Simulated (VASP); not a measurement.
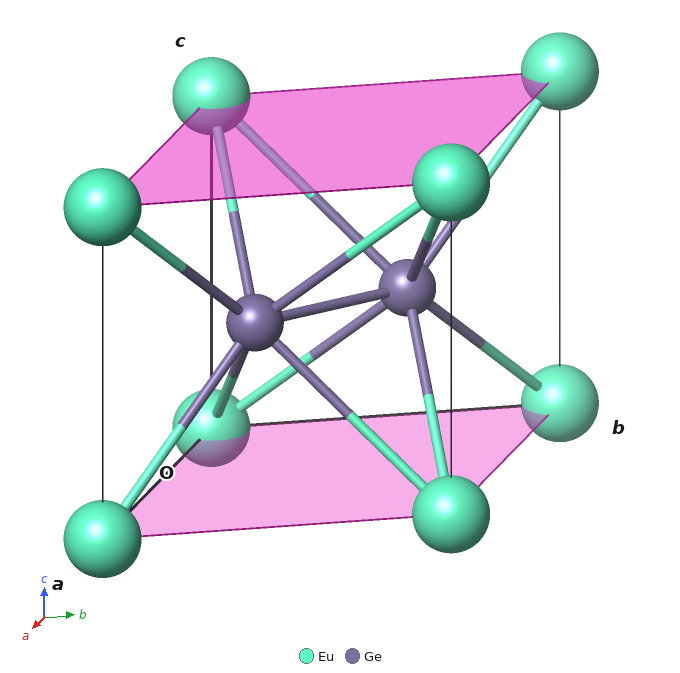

Every member of one family of equally spaced planes, hx + ky + lz = a whole number, that cuts the unit cell is shaded (one member passes through the origin O). Crystal: EuGe₂, a cell listed in the Materials Project, as set up for an electronic-structure calculation. The drawing is computed from the coordinates (standard cell, symmetry found to 0.002 Å).

a = 4.358 Å, b = 4.358 Å, c = 4.291 Å, α = 90.00°, β = 90.00°, γ = 120.00°.

> Which (hkl) family is drawn?

(0 0 1), in four indices (0 0 0 1); the opposite sign names the same planes. The member next to the origin meets the axes a never, b never, c at 1.

> What is the spacing?

d = 4.291 Å.

> Which atoms of the cell lie in these planes (within 0.03 Å)?

The Eu atom.

Timing: the PBE single point behind this (3 atoms in its input) needed 3.9 min on one MPI rank of Intel Xeon Platinum 8488C (Sapphire Rapids). Launch command: `mpirun -np 1 vasp_std > vasp.out`. The host was shared with other jobs.
